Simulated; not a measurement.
## What a change does: single-point calculation on GaN

System: GaN (P6₃mc, 4 atoms in the cell).
Method of the first run: DFT, r2SCAN, plane waves, PAW, no spin polarisation.

The structure derives from an entry of the Crystallography Open Database. Text and figures count atoms from 1; the logs count them from 0 in places.

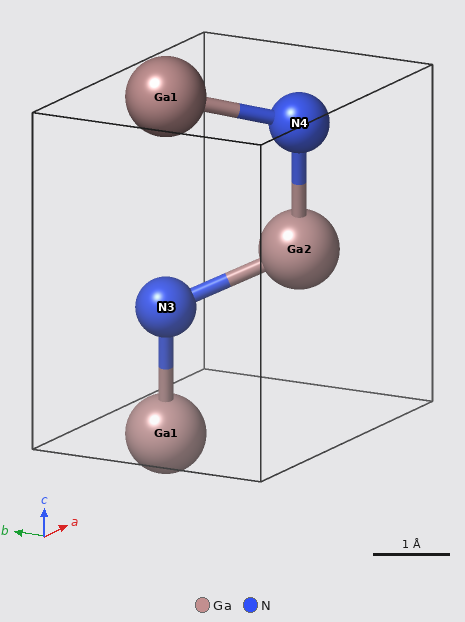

Fig. 1: The structure as given in the input (ball-and-stick view of the cell of the calculation, seen at an oblique angle; atoms are numbered from 1 in the order of the input). Near neighbours in the crystal (not all of them lie inside the picture): Ga has 4 N at 1.91 to 1.92 Å; N has 4 Ga at 1.91 to 1.92 Å.

## The input, the first run
```yaml
crystal:
  lattice:
    - [3.14295677, 0.0, 0.0]
    - [-1.57147838, 2.72187963, 0.0]
    - [0.0, 0.0, 5.10582222]
  atoms:
    - { symbol: Ga, position: [0.3333, 0.6667, 0.0] }
    - { symbol: Ga, position: [0.6666, 0.3333, 0.5] }
    - { symbol: "N", position: [0.3333, 0.6667, 0.375] }
    - { symbol: "N", position: [0.6666, 0.3333, 0.875] }
  symmetry: { tolerance: 0.0003 }
kpoints:
  mp_grid: { grid: [7, 7, 4], shift: [0.5, 0.5, 0.5] }
magnetization:
  spin_polarized: false
scf:
  occupations: { method: fermi_dirac }
hamiltonian:
  pseudopotentials: { kind: paw }
  xc: r2scan
basis:
  ecutwfc: 500
output:
  forces: true
  stress: true
  eigenvalues: true
  write_density: true
  write_potential: true
  elf: true
  volumetric_format: npy
```

Launched with:
```bash
dft run input.yaml --threads 1 --pin off --max-ram 2560MiB --backend cpu --events-out ev --progress --plain --runs-dir out
```

Hardware: 1 thread of an x86-64 CPU, shared host.

## Output, shortened to warnings, some set-up lines, iterations and results (the first run)
```
Warning: the atoms were moved onto the symmetric positions of the space group found under crystal.symmetry.tolerance 3.0e-4 (fractional; no operation is sought that the atoms, as they stand in a round, miss by more than twice it, and no atom is moved by as much as it), and the run uses the moved positions. Before a round's move an operation carried an atom to 1.57e-4 Å from where it should land, …
Warning: crystal.symmetry: narrowed to the stabiliser of the k-point mesh — unitary ops 12 → 4; excluded 8 operations that carry a point of the 7×7×4 mesh (shift [0.5, 0.5, 0.5]) off the mesh (the run samples exactly the mesh kpoints.mp_grid names, as under crystal.symmetry.detect: false, and its converged state has the mesh's symmetry, not the crystal's; ε∞, the Born charges and the force …
Basis set: ecut = 500 eV, 1099 PW (Γ), exchange–correlation on 96×96×160 points (64 copies of the dense FFT grid, shifted against one another)
Symmetry: 4 space group operations
k-points: 32 of 196 (time reversal used)
Initial density: superposition of atomic densities (neutral atoms: chi_scale 0, normalization atom), corrected by the library's trained network
[...]
SCF iter   1: F=—  HF=-8352.654973 eV  |F-HF|=—  |Δ(HF+E_count)|=         —  Δρ=1.27e-2  dr2=2.67e-2  dr2_τ=2.18e-1  ethr=1.77e-3  ⟨swp⟩=5.0  Hψ=2873  notcnv=0
SCF iter   2: F=—  HF=-8352.726297 eV  |F-HF|=—  |Δ(HF+E_count)|=   7.13e-2  Δρ=6.01e-3  dr2=9.69e-3  dr2_τ=3.39e-4  ethr=7.43e-5  ⟨swp⟩=2.0  Hψ=1664  notcnv=0
SCF iter   3: F=—  HF=-8352.725679 eV  |F-HF|=—  |Δ(HF+E_count)|=   6.18e-4  Δρ=3.80e-3  dr2=2.74e-3  dr2_τ=8.75e-5  ethr=2.69e-5  ⟨swp⟩=2.2  Hψ=1233  notcnv=0
SCF iter   4: F=—  HF=-8352.725720 eV  |F-HF|=—  |Δ(HF+E_count)|=   4.06e-5  Δρ=9.18e-4  dr2=2.29e-4  dr2_τ=1.18e-5  ethr=7.61e-6  ⟨swp⟩=1.0  Hψ=704  notcnv=0
SCF iter   5: F=—  HF=-8352.725697 eV  |F-HF|=—  |Δ(HF+E_count)|=   2.24e-5  Δρ=1.57e-4  dr2=6.49e-6  dr2_τ=1.02e-6  ethr=6.37e-7  ⟨swp⟩=2.2  Hψ=1263  notcnv=0
SCF iter   6: F=—  HF=-8352.725704 eV  |F-HF|=—  |Δ(HF+E_count)|=   6.14e-6  Δρ=7.02e-5  dr2=2.23e-6  dr2_τ=1.10e-7  ethr=1.80e-8  ⟨swp⟩=2.9  Hψ=1280  notcnv=0
SCF iter   7: F=—  HF=-8352.725703 eV  |F-HF|=—  |Δ(HF+E_count)|=   2.51e-7  Δρ=1.66e-5  dr2=1.11e-7  dr2_τ=5.70e-10  ethr=6.19e-9  ⟨swp⟩=2.0  Hψ=893  notcnv=0
SCF iter   8: F=-8352.725703 eV  HF=-8352.725703 eV  |F-HF|=2.02e-10  |Δ(HF+E_count)|=   9.14e-9  Δρ=8.21e-7  dr2=2.83e-10  dr2_τ=1.35e-11  ethr=2.78e-10  ⟨swp⟩=7.0  Hψ=3908  …
SCF 1 converged in 8 iterations: F = -8352.725703 eV  dr2 = 2.83e-10
SCF converged after 8 iterations
Free energy (F): -8352.725703 eV
Harris-Foulkes:  -8352.725703 eV  (|F-HF|=2.02e-10)
Internal energy: -8352.725703 eV  (E = F + TS)
E sigma→0 (E₀):  -8352.725703 eV
Fermi energy:    11.791728 eV
--- Per-component energies (eV) ---
  E_band       = -9.541434
  E_kinetic    = 497.945883
  E_local      = -3840.378043  (includes V_loc(G=0)·N_el)
  E_nonlocal   = 953.236084
  E_hartree    = 1778.575939
  E_xc         = -244.907402
  E_vxc        = -289.139115  (∫ρ·V_xc dr)
  E_paw        = -4274.480884  (= ΣΔE_a)
  E_vpaw       = -904.103264  (= ΣTr[D̂ρ^β])
  E_aug_tail   = -0.000044  (compensation charges beyond the density's cutoff)
  E_vtau       = 15.745414  (kinetic-family band-sum trace: ∫τ·v_τ [+ j·A + Jᵃ·Aᵃ] dr)
  E_ewald      = -3221.351967
  E_core_change = -1.365269  (= ΣΔE_core)
  E_smearing   = -0.000000  (= −TS)
  E_closure    = 0.000000  (closes the sum)
  Σ components = -8352.725703   (vs F -8352.725703, Δ=0.00e0)
--- Forces (eV/Å), atoms counted from 1 ---
  atom   1  Ga    -0.00002479     0.00001431    -0.15260631
  atom   2  Ga     0.00002479    -0.00001431    -0.15260631
  atom   3  N     -0.00032247     0.00018618     0.15260933
  atom   4  N      0.00032247    -0.00018618     0.15260933
  max |Σ_I F_I| component: 6.04e-6 eV/Å
--- Stress (GPa, compression-positive) ---
        7.913856       0.010000       0.000000
        0.010000       7.925403       0.000000
        0.000000       0.000000      10.303635
  P = ⅓ Tr σ = 8.7143 GPa (87.143 kbar)
```

For the second run the input was changed thus:
```diff
-  mp_grid: { grid: [7, 7, 4], shift: [0.5, 0.5, 0.5] }
+  mp_grid: { grid: [7, 7, 4], shift: [0, 0, 0] }
+  initial_density: { chi_scale: 0.3 }
+accuracy: medium
```

How does the second run compare with the first run?

The free energy of the second run is 0.36 meV per atom higher, the joint effect of these numerical settings. The number of SCF iterations is the same. The irreducible k-points go from 32 to 24.

## Output, shortened to warnings, some set-up lines, iterations and results (the second run)
```
Warning: the atoms were moved onto the symmetric positions of the space group found under crystal.symmetry.tolerance 3.0e-4 (fractional; no operation is sought that the atoms, as they stand in a round, miss by more than twice it, and no atom is moved by as much as it), and the run uses the moved positions. Before a round's move an operation carried an atom to 1.57e-4 Å from where it should land, …
Basis set: ecut = 500 eV, 1099 PW (Γ), exchange–correlation on 96×96×160 points (64 copies of the dense FFT grid, shifted against one another)
Symmetry: 12 space group operations
k-points: 24 of 196 (time reversal used)
Initial density: superposition of atomic densities (chi_scale 0.3, normalization cell, long waves kept (reshape's long-wave potential 0.00 eV rms))
[...]
SCF iter   1: F=—  HF=-8354.679334 eV  |F-HF|=—  |Δ(HF+E_count)|=         —  Δρ=1.35e-1  dr2=4.92e0  dr2_τ=8.85e-2  ethr=3.10e-3  ⟨swp⟩=5.0  Hψ=2346  notcnv=0
SCF iter   2: F=—  HF=-8353.095557 eV  |F-HF|=—  |Δ(HF+E_count)|=    1.58e0  Δρ=4.91e-2  dr2=7.39e-1  dr2_τ=4.09e-2  ethr=3.10e-3  ⟨swp⟩=2.5  Hψ=1264  notcnv=0
SCF iter   3: F=—  HF=-8352.766158 eV  |F-HF|=—  |Δ(HF+E_count)|=   3.29e-1  Δρ=2.38e-2  dr2=2.07e-1  dr2_τ=5.60e-3  ethr=2.05e-3  ⟨swp⟩=2.0  Hψ=995  notcnv=0
SCF iter   4: F=—  HF=-8352.712873 eV  |F-HF|=—  |Δ(HF+E_count)|=   5.33e-2  Δρ=7.10e-3  dr2=1.18e-2  dr2_τ=7.76e-4  ethr=5.76e-4  ⟨swp⟩=2.0  Hψ=1006  notcnv=0
SCF iter   5: F=—  HF=-8352.725121 eV  |F-HF|=—  |Δ(HF+E_count)|=   1.22e-2  Δρ=2.13e-3  dr2=2.71e-3  dr2_τ=3.61e-4  ethr=3.27e-5  ⟨swp⟩=2.0  Hψ=908  notcnv=0
SCF iter   6: F=—  HF=-8352.724154 eV  |F-HF|=—  |Δ(HF+E_count)|=   9.67e-4  Δρ=4.09e-4  dr2=4.66e-5  dr2_τ=1.00e-6  ethr=7.52e-6  ⟨swp⟩=2.0  Hψ=949  notcnv=0
SCF iter   7: F=—  HF=-8352.724249 eV  |F-HF|=—  |Δ(HF+E_count)|=   9.58e-5  Δρ=1.17e-4  dr2=3.32e-6  dr2_τ=1.60e-7  ethr=1.30e-7  ⟨swp⟩=2.0  Hψ=960  notcnv=0
SCF iter   8: F=-8352.724250 eV  HF=-8352.724250 eV  |F-HF|=3.64e-8  |Δ(HF+E_count)|=   3.67e-7  Δρ=1.63e-5  dr2=7.72e-8  dr2_τ=1.46e-9  ethr=2.78e-10  ⟨swp⟩=6.2  Hψ=3572  …
SCF 1 converged in 8 iterations: F = -8352.724250 eV  dr2 = 7.72e-8
SCF converged after 8 iterations
Free energy (F): -8352.724250 eV
Harris-Foulkes:  -8352.724250 eV  (|F-HF|=3.64e-8)
Internal energy: -8352.724250 eV  (E = F + TS)
E sigma→0 (E₀):  -8352.724250 eV
Entropy (-TS):   -0.000000 eV (-0.000 meV/atom)
Fermi energy:    11.516974 eV
--- Per-component energies (eV) ---
  E_band       = -9.527434
  E_kinetic    = 497.954258
  E_local      = -3840.398970  (includes V_loc(G=0)·N_el)
  E_nonlocal   = 953.242425
  E_hartree    = 1778.595373
  E_xc         = -244.904207
  E_vxc        = -289.133946  (∫ρ·V_xc dr)
  E_paw        = -4274.495848  (= ΣΔE_a)
  E_vpaw       = -904.133229  (= ΣTr[D̂ρ^β])
  E_aug_tail   = -0.000044  (compensation charges beyond the density's cutoff)
  E_vtau       = 15.744680  (kinetic-family band-sum trace: ∫τ·v_τ [+ j·A + Jᵃ·Aᵃ] dr)
  E_ewald      = -3221.351967
  E_core_change = -1.365269  (= ΣΔE_core)
  E_smearing   = -0.000000  (= −TS)
  E_closure    = -0.000000  (closes the sum)
  Σ components = -8352.724250   (vs F -8352.724250, Δ=0.00e0)
--- Forces (eV/Å), atoms counted from 1 ---
  atom   1  Ga     0.00000000    -0.00000000    -0.15242905
  atom   2  Ga    -0.00000000     0.00000000    -0.15242905
  atom   3  N      0.00000000    -0.00000000     0.15241983
  atom   4  N      0.00000000     0.00000000     0.15241983
  max |Σ_I F_I| component: 1.84e-5 eV/Å
--- Stress (GPa, compression-positive) ---
        7.920335       0.000000       0.000000
       -0.000000       7.920335       0.000000
        0.000000       0.000000      10.263636
  P = ⅓ Tr σ = 8.7014 GPa (87.014 kbar)
```

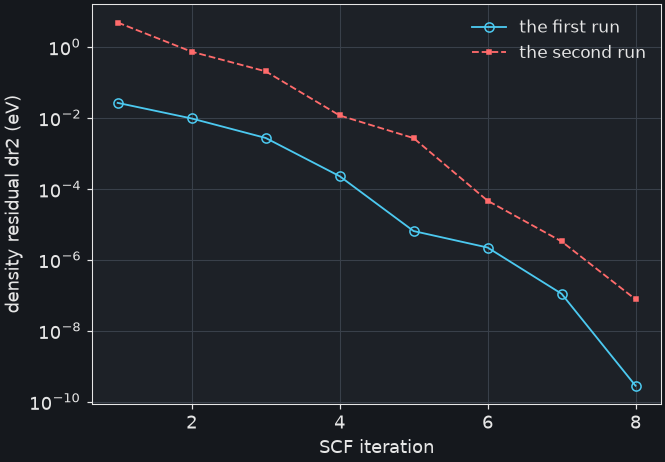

Fig. 2: Convergence of the two runs: density residual dr2 against the SCF iteration. The first run takes 8 iterations in all, and the second run takes 8.

## The two runs side by side

```csv
quantity,the first run,the second run
outcome,converged,converged
free energy per atom (eV),−2088.1814,−2088.1811
pressure (GPa),8.71,8.70
largest force (eV/Å),0.153,0.152
SCF iterations,8,8
irreducible k-points,32,24
plane waves at Γ,1099,1099
wall time (shared host),5.3 s,4.5 s
```

For both runs: The cell is under a pressure of 8.7 GPa at this level, so it is not at its volume of zero pressure. For the first run: Warnings: the structure was made exactly symmetric; the k-point mesh lowers the symmetry that the run can use. For the second run: Warnings: the structure was made exactly symmetric.
